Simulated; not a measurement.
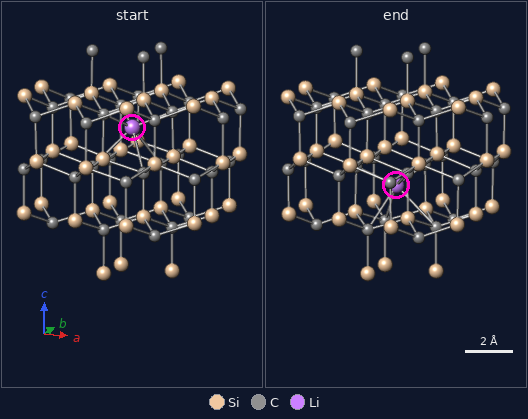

The two relaxed end points of a path for a defect cell of composition LiSi16C16 (cell charge +1) (33 atoms in the cell). The picture is a ball-and-stick view of the atoms within 5.5 Å of the middle of the path, seen slightly off an axis. The moving atom is ringed, with any periodic copies. Bonds to atoms that aren't drawn are left out.

The calculation used an electronic-structure code, DFT PBE, scalar-relativistic, plane waves, PAW.

Run with plane-wave cutoff 420 eV; k-point mesh 2 × 2 × 2; Gaussian smearing 0.02 eV; 3 movable images; climbing image.

Predict the minimum-energy path and its barrier.

Answer. The two ends have the same energy, and the highest point, image 2, lies 2.04 eV above the start. The Li atom travels furthest, 2.54 Å from end to end, along −c, on a straight line. At the highest image its nearest neighbour (C) is 1.86 Å away, against 1.94 Å at the start, and the surrounding atoms stand up to 0.11 Å off the mean of their end positions. The band converged in 5 iterations, with a climbing image at the top.

Energies of the converged images:

```json
{"image": "0", "path (Å)": "0.00", "E (eV)": "0.000"}
{"image": "1", "path (Å)": "0.65", "E (eV)": "0.981"}
{"image": "2", "path (Å)": "1.31", "E (eV)": "2.044"}
{"image": "3", "path (Å)": "1.94", "E (eV)": "0.955"}
{"image": "4", "path (Å)": "2.57", "E (eV)": "0.000"}
```

The geometry at the top of the path:

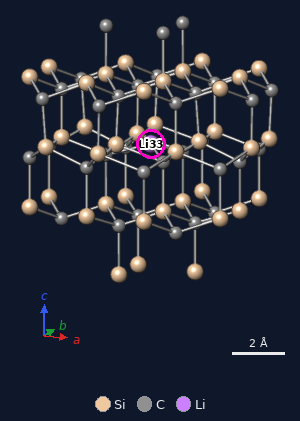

Limits of the set-up: the periodic images lie only 6.2 Å apart, so the values are limited by the cell's size; the cell is charged, on a uniform background, and energies carry no finite-size correction.

The run took 91 s on 4 threads of Arm Neoverse V1, on a shared host, peak memory 1.7 GiB.
